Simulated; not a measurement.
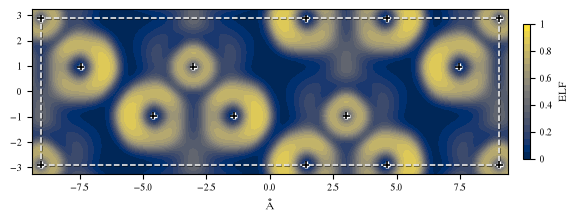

The electron localisation function on a plane through atoms (crosses mark nuclei in the plane).

These are results of DFT PBE+D3(BJ), scalar-relativistic, plane waves, PAW, not measurements.

Candidates:
A. HfO2 (slab), a = 3.11 Å, b = 3.11 Å, c = 32.00 Å, α = 90.00°, β = 90.00°, γ = 120.00°. PAW files of the earlier set (soft_1).
B. MoSe2, a = 3.34 Å, b = 3.34 Å, c = 18.08 Å, α = 90.00°, β = 90.00°, γ = 120.00°. Space group R3m; not relaxed (largest force 1.0 eV/Å); computed pressure about 3 GPa in this cell; computed without spin polarisation; PAW files of the earlier set (soft_1).

### Which system is this?

Candidate B: MoSe2 on the (110) plane of the conventional cell, which holds Mo and Se. Mo–Se (2.50 Å): the ELF is about 0.50 at the midpoint.

Wall-clock times with 3 atoms in the input: PBE+D3(BJ) cell relaxation, 37 s on one thread of Arm Neoverse V1; PBE+D3(BJ) single point, 38 s on one thread of Arm Neoverse N1. This isn't a like-for-like benchmark. The hosts were shared, and the program was a development build.
